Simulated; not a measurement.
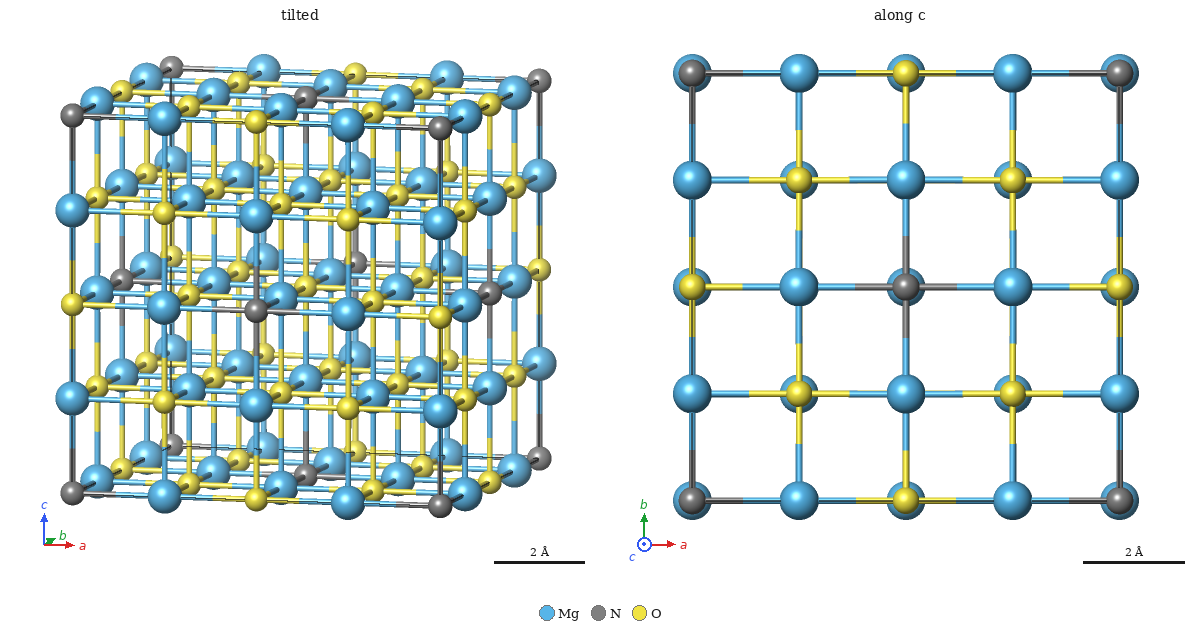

A ball-and-stick rendering, viewed slightly off an axis and along the c axis. One conventional unit cell is outlined, and atoms on its boundary appear in each equivalent place. Cell: a = 8.507 Å, b = 8.507 Å, c = 8.507 Å, α = 90.00°, β = 90.00°, γ = 90.00°.

It has the composition Mg8NO7. Space group: Fm-3m (No. 225). Lattice: face-centred cubic. In the cell are 32 Mg, 4 N, 28 O, which makes 4 formula units. Around each N lie six Mg in an octahedral arrangement at about 2.1 Å. O bonds to six Mg in an octahedral arrangement at about 2.1 Å. Mg takes two kinds of site: 24e with five O and one N in an octahedral arrangement (about 2.1 Å to O, 2.1 Å to N); 8c with six O in an octahedral arrangement at about 2.1 Å. The bonds build a three-dimensional framework.

The structure was taken from a structure listed in the Materials Project, repeated into a supercell with a point defect put in. The atoms were relaxed in a fixed cell with DFT PBE, scalar-relativistic, plane waves, PAW.

Run time: the PBE relaxation behind this (16 atoms in its input) took 3.1 s of wall time on 4 threads of virtual AMD Turin (Zen 5), with a peak memory of 0.44 GiB. The host was shared, so the time is rough. The program was a development build.
